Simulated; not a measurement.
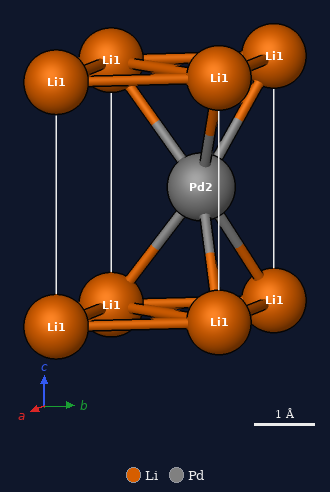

The input geometry (ball-and-stick view of the cell of the calculation, seen slightly off an axis; atoms are numbered from 1 in the order of the input). An atom can appear more than once, as a periodic image. Near neighbours in the periodic cell (some may lie outside the picture): Li has 6 Li at 2.77 Å and 6 Pd at 2.61 Å; Pd has 6 Li at 2.61 Å and 6 Pd at 2.77 Å.

# Geometry relaxation, with input and output: LiPd

System: LiPd (2 atoms in the cell).
Method: DFT, PBE, PAW with the program's default frozen-core files, scalar-relativistic, no spin polarisation.

The structure derives from an entry of the Crystallography Open Database. It belongs to a series of runs on one base structure; here: cell and atoms relaxed, PAW files. Figures and captions count atoms from 1; the log counts them from 0 in places.

**Input**
```yaml
crystal:
  lattice:
    - [2.7673, 0.0, 0.0]
    - [-1.38365, 2.3965520999, 0.0]
    - [0.0, 0.0, 4.1306]
  atoms:
    - { symbol: Li, position: [0.0, 0.0, 0.0] }
    - { symbol: Pd, position: [0.3333333333, 0.6666666667, 0.5] }
kpoints:
  mp_grid: { grid: [17, 17, 10] }
scf:
  occupations: { method: fermi_dirac, width: 0.05 }
hamiltonian:
  xc: pbe
  pseudopotentials: { kind: paw }
output:
  forces: true
  stress: true
relax:
  f_tol: 0.005
  max_steps: 50
  cell: {}
```

Hardware: 1 thread of Arm Neoverse V1, 112 GiB of memory available, shared host.

Launch command:
```bash
dft run input.yaml --threads 1 --pin off --max-ram 2048MiB --backend cpu --events-out ev --progress --plain --runs-dir out
```

**The program's output**
```
Engine: dft, aarch64-unknown-linux-gnu
Pseudopotentials: kind: paw
Pseudopotential: Li, paw, valence charge 3, recommended cutoff 420 eV (normal), Li.paw
Pseudopotential: Pd, paw, valence charge 18, recommended cutoff 420 eV (normal), Pd.paw
Functional definition: PBE
  parameter kappa = 0.804
  parameter beta = 0.06672455060314922
  exchange = pbe_x(kappa = kappa, mu = beta*pi^2/3)
  correlation = pbe_c(beta = beta)
Crystal: 2 atoms, lattice volume = 27.394 Å³
Basis set: ecut = 420 eV, 553 PW (Γ), exchange–correlation on 40×40×60 points (8 copies of the dense FFT grid, shifted against one another)
Bands: 15, of which v1, the nominal top of the filled ones, is band 11 counted from 1 (10 counted from 0)
Symmetry: 12 space group operations
Space group: P-6m2 (ITA 187), of the structure as read, at distance tolerance 3.0e-5 Å
k-points: 198 of 2890 (time reversal used)
Non-local potential: Li, projectors of the file, l = 0: 3, l = 1: 2, l = 2: 1
Non-local potential: Pd, projectors of the file, l = 0: 2, l = 1: 2, l = 2: 2, l = 3: 1
PAW form: soft (Blöchl's): semilocal exchange-correlation on the pseudo side does not see the compensation charge
PAW one-centre angular grid: Li, 110 points (default); XC on 64 Gauss nodes
PAW one-centre angular grid: Pd, 590 points (default); XC on 64 Gauss nodes
Initial density: superposition of atomic densities (neutral atoms: chi_scale 0, normalization atom), corrected by the library's trained network
Initial wavefunctions: pseudopotential atomic-orbital guess
Functional: x = pbe(κ = 0.804, μ = 0.2195149727645171), c = pbe(β = 0.06672455060314922)
SCF iter   1: F=—  HF=-7178.414235 eV  |F-HF|=—  |Δ(HF+E_count)|=         —  Δρ=2.44e-3  dr2=1.25e-3  ethr=1.77e-3  ⟨swp⟩=5.8  Hψ=16059  notcnv=0
preconditioner: auto → none  [metal: Δε(μ)=0.014 eV  Ē_g=10.345 eV  σ=0.050 eV  W_gap=0.07  n_scr=2 (ndim 8)  ℏωp=23.5 eV  f_vac=0.000  D(μ)=0.57/eV (n_scr^D=2)  sad-step TF]
SCF iter   2: F=—  HF=-7178.414303 eV  |F-HF|=—  |Δ(HF+E_count)|=   6.80e-5  Δρ=1.37e-3  dr2=4.69e-4  ethr=5.97e-6  ⟨swp⟩=1.1  Hψ=4650  notcnv=0
SCF iter   3: F=—  HF=-7178.414323 eV  |F-HF|=—  |Δ(HF+E_count)|=   1.96e-5  Δρ=3.30e-4  dr2=3.87e-5  ethr=2.23e-6  ⟨swp⟩=1.1  Hψ=2962  notcnv=0
SCF iter   4: F=—  HF=-7178.414327 eV  |F-HF|=—  |Δ(HF+E_count)|=   4.44e-6  Δρ=7.58e-5  dr2=7.23e-7  ethr=1.84e-7  ⟨swp⟩=2.1  Hψ=3915  notcnv=0
iter 5 did not close the SCF: its close was put off for the readings that it lacked (scf_convergence_deferred on its scf_iter line)
SCF iter   5: F=-7178.414328 eV  HF=-7178.414328 eV  |F-HF|=8.65e-9  |Δ(HF+E_count)|=   2.70e-7  Δρ=1.15e-5  dr2=1.27e-8  ethr=3.44e-9  ⟨swp⟩=2.8  Hψ=5071  notcnv=0
SCF iter   6: F=-7178.414328 eV  HF=-7178.414328 eV  |F-HF|=5.31e-10  |Δ(HF+E_count)|=   3.66e-9  Δρ=2.28e-6  dr2=9.25e-10  ethr=6.03e-11  ⟨swp⟩=1.9  Hψ=9096  notcnv=0
SCF 1 converged in 6 iterations: F = -7178.414328 eV  dr2 = 9.25e-10
  greatest PAW one-centre occupation: 1.000 electrons in one spin orbital (limit 2), on the Li atom at site 0 (counted from 0), in its partial waves of l = 0
relax step   1: F+E_penalty+E_count = -7178.41432752 eV  Δ(F+E_penalty+E_count) = +0.000e0 eV  max|allowed force component| = 1.850e-17 eV/Å  Δτ_max = 0.0000 Å  P = +2.624 GPa  Ω = 27.394 Å³  (6 SCF iters, dr2 threshold 1.00e-7 eV, accepted)
Crystal: 2 atoms, lattice volume = 28.363 Å³
Basis set: ecut = 420 eV, 577 PW (Γ), exchange–correlation on 40×40×60 points (8 copies of the dense FFT grid, shifted against one another)
Initial density: handed on by an earlier stage of this run
Initial wavefunctions: those handed on with the density
iter 1 solved again at ethr=1.17e-4 eV; its pass at ethr=3.10e-3 eV (dr2=2.46e-2 eV) is discarded
SCF iter   1: F=—  HF=-7178.425537 eV  |F-HF|=—  |Δ(HF+E_count)|=         —  Δρ=7.20e-3  dr2=2.74e-2  ethr=1.17e-4  ⟨swp⟩=1.0  Hψ=18886  notcnv=0
preconditioner: auto → none  [metal: Δε(μ)=0.035 eV  Ē_g=10.142 eV  σ=0.050 eV  W_gap=0.17  n_scr=8 (ndim 8)  ℏωp=23.1 eV  f_vac=0.000  D(μ)=0.52/eV (n_scr^D=2)]
SCF iter   2: F=—  HF=-7178.420826 eV  |F-HF|=—  |Δ(HF+E_count)|=   4.71e-3  Δρ=2.39e-3  dr2=3.25e-3  ethr=1.17e-4  ⟨swp⟩=2.0  Hψ=3518  notcnv=0
SCF iter   3: F=—  HF=-7178.420161 eV  |F-HF|=—  |Δ(HF+E_count)|=   6.65e-4  Δρ=5.08e-4  dr2=1.05e-4  ethr=1.55e-5  ⟨swp⟩=1.1  Hψ=2992  notcnv=0
SCF iter   4: F=—  HF=-7178.420169 eV  |F-HF|=—  |Δ(HF+E_count)|=   7.57e-6  Δρ=1.03e-4  dr2=1.40e-6  ethr=5.00e-7  ⟨swp⟩=2.3  Hψ=3932  notcnv=0
iter 5 did not close the SCF: its close was put off for the readings that it lacked (scf_convergence_deferred on its scf_iter line)
SCF iter   5: F=-7178.420169 eV  HF=-7178.420169 eV  |F-HF|=3.35e-9  |Δ(HF+E_count)|=   5.68e-7  Δρ=2.09e-5  dr2=7.44e-8  ethr=6.67e-9  ⟨swp⟩=2.6  Hψ=5058  notcnv=0
SCF iter   6: F=-7178.420169 eV  HF=-7178.420169 eV  |F-HF|=3.31e-10  |Δ(HF+E_count)|=   3.29e-8  Δρ=1.93e-6  dr2=4.42e-10  ethr=3.54e-10  ⟨swp⟩=2.2  Hψ=9135  notcnv=0
SCF 2 converged in 6 iterations: F = -7178.420169 eV  dr2 = 4.42e-10
relax step   2: F+E_penalty+E_count = -7178.42016910 eV  Δ(F+E_penalty+E_count) = -5.842e-3 eV  max|allowed force component| = 8.095e-18 eV/Å  Δτ_max = 0.0000 Å  P = -0.497 GPa  Ω = 28.363 Å³  energy of the carried Pulay correction = -2.098e-4 eV  (6 SCF iters, dr2 threshold 2.00e-7 eV, accepted)
Crystal: 2 atoms, lattice volume = 28.220 Å³
iter 1 solved again at ethr=3.85e-6 eV; its pass at ethr=3.10e-3 eV (dr2=8.09e-4 eV) is discarded
SCF iter   1: F=—  HF=-7178.420874 eV  |F-HF|=—  |Δ(HF+E_count)|=         —  Δρ=1.21e-3  dr2=6.89e-4  ethr=3.85e-6  ⟨swp⟩=2.1  Hψ=18546  notcnv=0
preconditioner: auto → none  [metal: Δε(μ)=0.013 eV  Ē_g=10.080 eV  σ=0.050 eV  W_gap=0.07  n_scr=8 (ndim 8)  ℏωp=23.2 eV  f_vac=0.000  D(μ)=0.57/eV (n_scr^D=2)]
SCF iter   2: F=—  HF=-7178.420766 eV  |F-HF|=—  |Δ(HF+E_count)|=   1.08e-4  Δρ=3.84e-4  dr2=6.93e-5  ethr=3.28e-6  ⟨swp⟩=1.0  Hψ=2970  notcnv=0
SCF iter   3: F=—  HF=-7178.420765 eV  |F-HF|=—  |Δ(HF+E_count)|=   1.39e-6  Δρ=1.42e-4  dr2=7.67e-6  ethr=3.30e-7  ⟨swp⟩=1.0  Hψ=2970  notcnv=0
iter 4 did not close the SCF: its close was put off for the readings that it lacked (scf_convergence_deferred on its scf_iter line)
SCF iter   4: F=-7178.420764 eV  HF=-7178.420764 eV  |F-HF|=4.36e-10  |Δ(HF+E_count)|=   1.20e-6  Δρ=2.42e-5  dr2=8.31e-8  ethr=3.65e-8  ⟨swp⟩=2.1  Hψ=4009  notcnv=0
iter 5 did not close the SCF: its close was put off for the readings that it lacked (scf_convergence_deferred on its scf_iter line)
SCF iter   5: F=-7178.420764 eV  HF=-7178.420764 eV  |F-HF|=7.06e-10  |Δ(HF+E_count)|=   5.10e-9  Δρ=5.06e-6  dr2=2.97e-9  ethr=3.96e-10  ⟨swp⟩=2.1  Hψ=4885  notcnv=0
SCF iter   6: F=-7178.420764 eV  HF=-7178.420764 eV  |F-HF|=1.89e-10  |Δ(HF+E_count)|=   1.49e-9  Δρ=7.68e-7  dr2=2.42e-10  ethr=1.41e-11  ⟨swp⟩=1.4  Hψ=8076  notcnv=0
SCF 3 converged in 6 iterations: F = -7178.420764 eV  dr2 = 2.42e-10
relax step   3: F+E_penalty+E_count = -7178.42076355 eV  Δ(F+E_penalty+E_count) = -5.944e-4 eV  max|allowed force component| = 6.014e-17 eV/Å  Δτ_max = 0.0000 Å  P = -0.013 GPa  Ω = 28.220 Å³  energy of the carried Pulay correction = -1.777e-4 eV  (6 SCF iters, dr2 threshold 2.00e-7 eV, accepted)
Crystal: 2 atoms, lattice volume = 28.219 Å³
iter 1 solved again at ethr=3.45e-8 eV; its pass at ethr=3.10e-3 eV (dr2=7.24e-6 eV) is discarded
SCF iter   1: F=—  HF=-7178.420771 eV  |F-HF|=—  |Δ(HF+E_count)|=         —  Δρ=9.05e-5  dr2=1.54e-6  ethr=3.45e-8  ⟨swp⟩=2.0  Hψ=18216  notcnv=0
preconditioner: auto → none  [metal: Δε(μ)=0.014 eV  Ē_g=10.094 eV  σ=0.050 eV  W_gap=0.07  n_scr=8 (ndim 8)  ℏωp=23.2 eV  f_vac=0.000  D(μ)=0.57/eV (n_scr^D=2)]
SCF iter   2: F=—  HF=-7178.420784 eV  |F-HF|=—  |Δ(HF+E_count)|=   1.36e-5  Δρ=3.75e-5  dr2=1.65e-7  ethr=7.34e-9  ⟨swp⟩=2.0  Hψ=4250  notcnv=0
iter 3 did not close the SCF: its close was put off for the readings that it lacked (scf_convergence_deferred on its scf_iter line)
SCF iter   3: F=-7178.420784 eV  HF=-7178.420784 eV  |F-HF|=6.88e-10  |Δ(HF+E_count)|=   1.69e-8  Δρ=8.04e-6  dr2=8.22e-9  ethr=7.88e-10  ⟨swp⟩=1.0  Hψ=3011  notcnv=0
iter 4 did not close the SCF: its close was put off for the readings that it lacked (scf_convergence_deferred on its scf_iter line)
SCF iter   4: F=-7178.420784 eV  HF=-7178.420784 eV  |F-HF|=1.94e-10  |Δ(HF+E_count)|=   2.00e-9  Δρ=1.23e-6  dr2=2.60e-10  ethr=3.92e-11  ⟨swp⟩=2.7  Hψ=4722  notcnv=0
iter 5 did not close the SCF: its close was put off for the readings that it lacked (scf_convergence_deferred on its scf_iter line)
SCF iter   5: F=-7178.420784 eV  HF=-7178.420784 eV  |F-HF|=1.82e-12  |Δ(HF+E_count)|=  3.00e-11  Δρ=1.63e-7  dr2=2.88e-12  ethr=1.24e-12  ⟨swp⟩=2.4  Hψ=4575  notcnv=0
SCF iter   6: F=-7178.420784 eV  HF=-7178.420784 eV  |F-HF|=0.00e0  |Δ(HF+E_count)|=  9.09e-13  Δρ=1.71e-8  dr2=4.43e-14  ethr=1.00e-12  ⟨swp⟩=1.0  Hψ=6732  notcnv=0
SCF 4 converged in 6 iterations: F = -7178.420784 eV  dr2 = 4.43e-14
relax step   4: F+E_penalty+E_count = -7178.42078423 eV  Δ(F+E_penalty+E_count) = -2.068e-5 eV  max|allowed force component| = 1.793e-17 eV/Å  Δτ_max = 0.0000 Å  P = +0.016 GPa  Ω = 28.219 Å³  energy of the carried Pulay correction = -1.768e-4 eV  (6 SCF iters, dr2 threshold 3.60e-8 eV, accepted)
Initial wavefunctions: pseudopotential atomic-orbital guess (no wavefunctions were taken with the density)
iter 1 solved again at ethr=1.41e-8 eV; its pass at ethr=3.10e-3 eV (dr2=2.96e-6 eV) is discarded
SCF iter   1: F=—  HF=-7178.420815 eV  |F-HF|=—  |Δ(HF+E_count)|=         —  Δρ=2.46e-4  dr2=4.48e-7  ethr=1.41e-8  ⟨swp⟩=3.0  Hψ=22609  notcnv=0
SCF iter   2: F=—  HF=-7178.420911 eV  |F-HF|=—  |Δ(HF+E_count)|=   9.51e-5  Δρ=1.23e-4  dr2=1.04e-7  ethr=2.13e-9  ⟨swp⟩=2.2  Hψ=3975  notcnv=0
SCF iter   3: F=—  HF=-7178.420937 eV  |F-HF|=—  |Δ(HF+E_count)|=   2.66e-5  Δρ=7.79e-6  dr2=1.47e-9  ethr=4.93e-10  ⟨swp⟩=2.4  Hψ=4083  notcnv=0
SCF iter   4: F=—  HF=-7178.420937 eV  |F-HF|=—  |Δ(HF+E_count)|=   1.00e-7  Δρ=1.03e-6  dr2=4.78e-11  ethr=7.00e-12  ⟨swp⟩=2.1  Hψ=4642  notcnv=0
iter 5 did not close the SCF: its close was put off for the readings that it lacked (scf_convergence_deferred on its scf_iter line)
SCF iter   5: F=-7178.420937 eV  HF=-7178.420937 eV  |F-HF|=1.46e-11  |Δ(HF+E_count)|=   1.21e-9  Δρ=2.43e-7  dr2=1.39e-11  ethr=1.00e-12  ⟨swp⟩=1.9  Hψ=3949  notcnv=0
SCF iter   6: F=-7178.420937 eV  HF=-7178.420937 eV  |F-HF|=1.82e-12  |Δ(HF+E_count)|=  2.18e-11  Δρ=5.37e-8  dr2=1.06e-12  ethr=1.00e-12  ⟨swp⟩=3.1  Hψ=10969  notcnv=0
SCF 5 converged in 6 iterations: F = -7178.420937 eV  dr2 = 1.06e-12
relax step   5: F+E_penalty+E_count = -7178.42093729 eV  Δ(F+E_penalty+E_count) = -1.531e-4 eV  max|allowed force component| = 1.388e-17 eV/Å  Δτ_max = 0.0000 Å  P = +0.007 GPa  Ω = 28.219 Å³  stress off target by 1.96e-2 GPa  SCF on the basis re-selected at this cell (its energy is not comparable with the rows above)  (6 SCF iters)
```

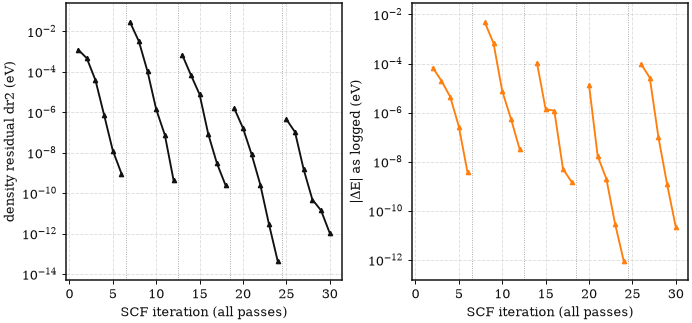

Convergence of the self-consistent field: density residual dr2 and size of the energy change against the SCF iteration. The dotted lines part the SCF passes of the relaxation: geometry steps, rejected trials and re-solves on a re-selected basis. The 5 passes take 6 iterations each, 30 in all.

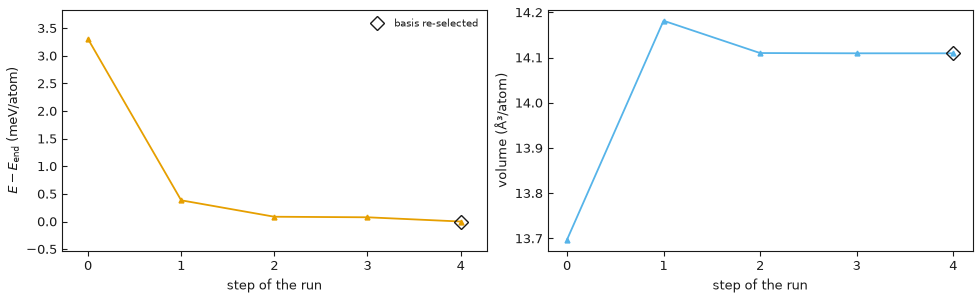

Progress of the relaxation, step by step (the first geometry is step 0 here and step 1 in the log).

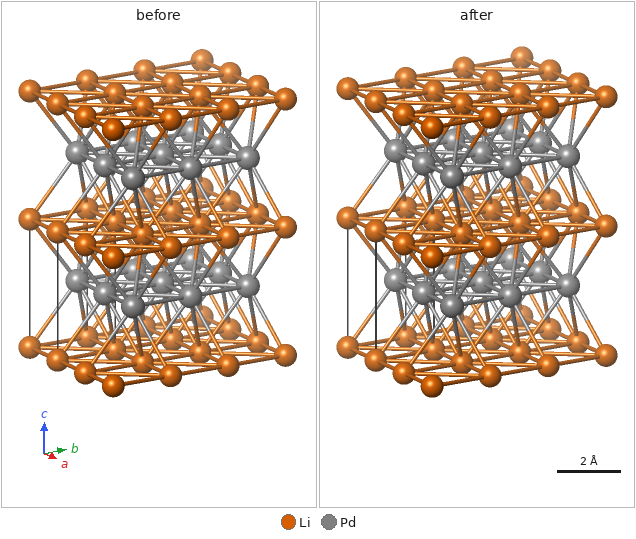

Before (left) and after (right) the relaxation, at one scale (ball-and-stick view of the cell of the calculation, repeated 3 × 3 × 2, seen slightly off an axis). Over 3 geometry steps the energy falls by 3.2 meV per atom. All forces vanish by symmetry, so only the cell relaxes. The pressure goes from 2.62 to 0.01 GPa. The atoms keep their places relative to the cell (all moves are under 0.005 Å). Cell: a = b 2.767 → 2.795 Å (+1.0 %), c 4.131 → 4.170 Å (+0.9 %). Volume +3.0 %. Among the contacts that change: Pd2–Pd2 2.767 → 2.795 Å, Li1–Li1 2.767 → 2.795 Å, Li1–Pd2 2.611 → 2.637 Å. The space group stays P-6m2 (No. 187). A last SCF at the same geometry on a re-selected plane-wave basis shifts the energy by −0.1 meV per atom. (Atoms are counted from 1 in the order of the input.)

```
basis re-selected at this cell: Δ(F+E_penalty+E_count) = -1.531e-4 eV, ΔP = -0.009 GPa vs the last step (what re-selecting the basis moved, of the pressure what is left beyond the Pulay correction that the steps carried, after the strain that the cell walked since its last selection, with what the two solves' SCF thresholds leave and, on support functions, any second-order correction that the steps lacked; it is no measure of the basis error at this ecutwfc). This SCF's stress stands 1.96e-2 GPa from its target on what of the cell is left free (relax.cell.stress_tol is 5.00e-2 GPa) and its largest allowed force component is 1.39e-17 eV/Å (relax.f_tol is 5.00e-3 eV/Å): within both
SCF converged after 6 iterations
Free energy (F): -7178.420937 eV
Harris-Foulkes:  -7178.420937 eV  (|F-HF|=1.82e-12)
Internal energy: -7178.416292 eV  (E = F + TS)
E sigma→0 (E₀):  -7178.418615 eV
Entropy (-TS):   -0.004645 eV (-2.323 meV/atom)
Fermi energy:    11.467206 eV
--- Per-component energies (eV) ---
  E_band       = -344.900846
  E_kinetic    = 537.710882
  E_local      = -2749.749548  (includes V_loc(G=0)·N_el)
  E_nonlocal   = 183.585226
  E_hartree    = 1126.331573
  E_xc         = -179.908924
  E_vxc        = -226.054462  (∫ρ·V_xc dr)
  E_paw        = -3771.668710  (= ΣΔE_a)
  E_vpaw       = -343.056356  (= ΣTr[D̂ρ^β])
  E_aug_tail   = 0.000201  (compensation charges beyond the density's cutoff)
  E_ewald      = -2324.716992
  E_smearing   = -0.004645  (= −TS)
  E_closure    = 0.000000  (closes the sum)
  Σ components = -7178.420937   (vs F -7178.420937, Δ=0.00e0)
--- Forces (eV/Å), atoms counted from 1 ---
  atom   1  Li     0.00000000    -0.00000000    -0.00000000
  atom   2  Pd    -0.00000000     0.00000000     0.00000000
  max |Σ_I F_I| component: 9.25e-18 eV/Å
--- Stress (GPa, compression-positive) ---
        0.000060       0.000000      -0.000000
       -0.000000       0.000060      -0.000000
       -0.000000      -0.000000       0.019620
  P = ⅓ Tr σ = 0.0066 GPa (0.066 kbar)
--- Relaxed structure (4 steps of the walk, 4 accepted, 1 SCFs on fresh bases) ---
  F+E_penalty+E_count = -7178.42093729 eV   max|allowed force component| = 1.388e-17 eV/Å   (the final SCF, on the basis selected at the relaxed cell)
  cell:  # Å, volume = 28.2189 Å³
    - [2.795448761382822, 3.12514029971948e-18, -3.535965113478177e-34]
    - [-1.397724380691411, 2.4209296423352673, -2.3149982634844136e-34]
    - [-5.277945108123675e-34, -7.037260144164899e-34, 4.169711917048773]
  atoms:
    - { symbol: Li, position: [5.14911354636357e-85, -2.7755575615628914e-17, 2.967364920549937e-67] }
    - { symbol: Pd, position: [0.3333333333333333, 0.6666666666666666, 0.5000000000000001] }
```

**Trajectory as extended XYZ (Å, eV, eV/Å), 5 frames, from step=1 to step=5**
```
2
Lattice="2.7673 0.0000 0.0000 -1.3837 2.3966 0.0000 0.0000 0.0000 4.1306" Properties=species:S:1:pos:R:3:forces:R:3 step=1 energy=-7178.41433 pressure_GPa=2.62
Li    0.0000    0.0000    0.0000    0.0000   0.0000   0.0000
Pd    0.0000    1.5977    2.0653    0.0000   0.0000   0.0000
2
Lattice="2.8064 0.0000 0.0000 -1.4032 2.4304 0.0000 0.0000 0.0000 4.1583" Properties=species:S:1:pos:R:3:forces:R:3 step=2 energy=-7178.42017 pressure_GPa=-0.50
Li    0.0000    0.0000    0.0000    0.0000   0.0000   0.0000
Pd    0.0000    1.6203    2.0792    0.0000   0.0000   0.0000
2
Lattice="2.7969 0.0000 0.0000 -1.3985 2.4222 0.0000 0.0000 0.0000 4.1655" Properties=species:S:1:pos:R:3:forces:R:3 step=3 energy=-7178.42076 pressure_GPa=-0.01
Li    0.0000    0.0000    0.0000    0.0000   0.0000   0.0000
Pd    0.0000    1.6148    2.0827    0.0000   0.0000   0.0000
2
Lattice="2.7954 0.0000 0.0000 -1.3977 2.4209 0.0000 0.0000 0.0000 4.1697" Properties=species:S:1:pos:R:3:forces:R:3 step=4 energy=-7178.42078 pressure_GPa=0.02
Li    0.0000    0.0000    0.0000    0.0000   0.0000   0.0000
Pd    0.0000    1.6140    2.0849    0.0000   0.0000   0.0000
2
Lattice="2.7954 0.0000 0.0000 -1.3977 2.4209 0.0000 0.0000 0.0000 4.1697" Properties=species:S:1:pos:R:3:forces:R:3 step=5 energy=-7178.42094 pressure_GPa=0.01
Li    0.0000    0.0000    0.0000    0.0000   0.0000   0.0000
Pd    0.0000    1.6140    2.0849    0.0000   0.0000   0.0000
```

**Summary**

| quantity | value |
| --- | --- |
| outcome | converged |
| space group (tolerance 0.01 Å) | P-6m2 (187) |
| electrons treated | 21 |
| free energy | −7178.4209 eV |
| Fermi energy | 11.467 eV |
| pressure | 0.01 GPa |
| final volume | 28.22 Å³ |
| largest force (length of the vector) at the end | under 0.001 eV/Å |
| final cell | a = 2.795 Å, b = 2.795 Å, c = 4.170 Å, α = 90.00°, β = 90.00°, γ = 120.00° |
| wall time | 36 s |
| peak memory | 0.38 GiB |
